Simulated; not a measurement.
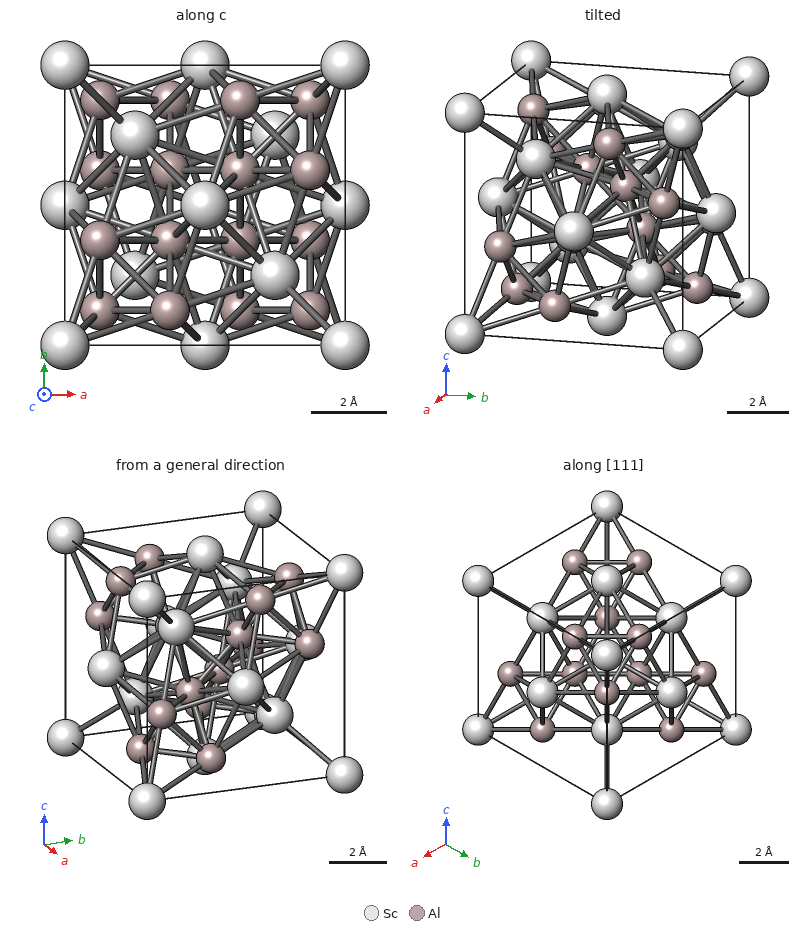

The figure gives a ball-and-stick picture of the atoms, viewed along the c axis, slightly off an axis, from a general direction and along [111]. One conventional unit cell is framed, with atoms on its boundary repeated.

A stick is drawn for Al–Al up to 2.95 Å, Al–Sc up to 3.49 Å, Sc–Sc up to 3.57 Å (cut-off distances).

Q: Read off the composition.

A: ScAl2. The cell holds 8 Sc, 16 Al, counting shared atoms by their share.

Q: To which lattice type does it belong?

A: Face-centred cubic.

Q: Identify the space group.

A: Fd-3m (No. 227), with Sc on 8a and Al on 16d.

Q: What does the coordination shell of Al look like?

A: Six Sc and six Al (about 3.1 Å to Sc, 2.7 Å to Al).

Q: Describe the bonded network.

A: The bonds build a three-dimensional framework.

Provenance: a structure listed in the Materials Project. The geometry was optimised with DFT PBEsol, scalar-relativistic, plane waves, PAW.

Run time: the PBEsol cell relaxation behind this (6 atoms in its input) took 2.9 min of wall time on one thread of Intel Xeon Platinum 8259CL (Skylake/Cascade Lake), with a peak memory of 0.58 GiB. The host was shared, and the program was a development build.
